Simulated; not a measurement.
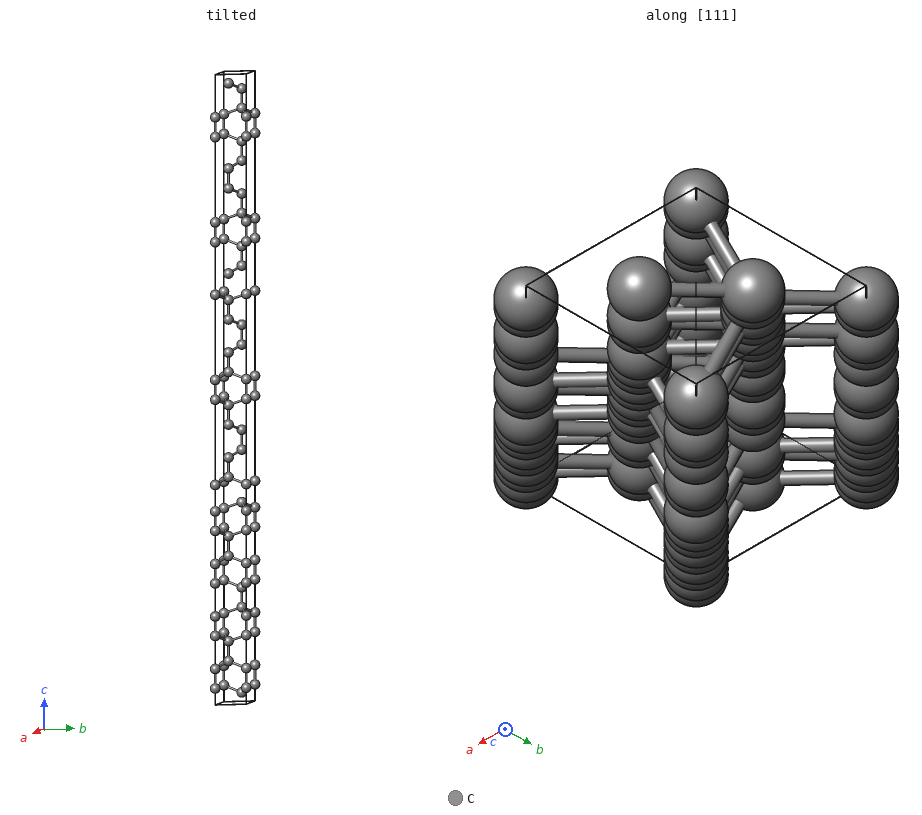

The figure gives a ball-and-stick picture of the atoms, viewed slightly off an axis and along [111]. The edges of the conventional unit cell are marked.

- The element is carbon.
- It belongs to space group R3m (No. 160) and has a rhombohedral (trigonal R) lattice.
- The cell holds 48 atoms.
- Counting contacts within bonding distance, the coordination numbers are C 3 to 4 (mean 3.9).
- The contacts within bonding distance build C layers parallel to (001).

The structure was taken from an entry, possibly a prediction, of the Crystallography Open Database. The cell was then strained or its atoms displaced on purpose. It went into a calculation with the program.

At this level of theory the run's own cell isn't at rest (forces up to 4.5 eV/Å), so its distances can differ from those at equilibrium, the more so the softer the solid.

Time and hardware: the r2SCAN single point behind this (16 atoms in its input) took 25 s of wall time on 2 threads of virtual AMD Turin (Zen 5), with a peak memory of 0.67 GiB. The host was shared with other jobs. The program was a development build.
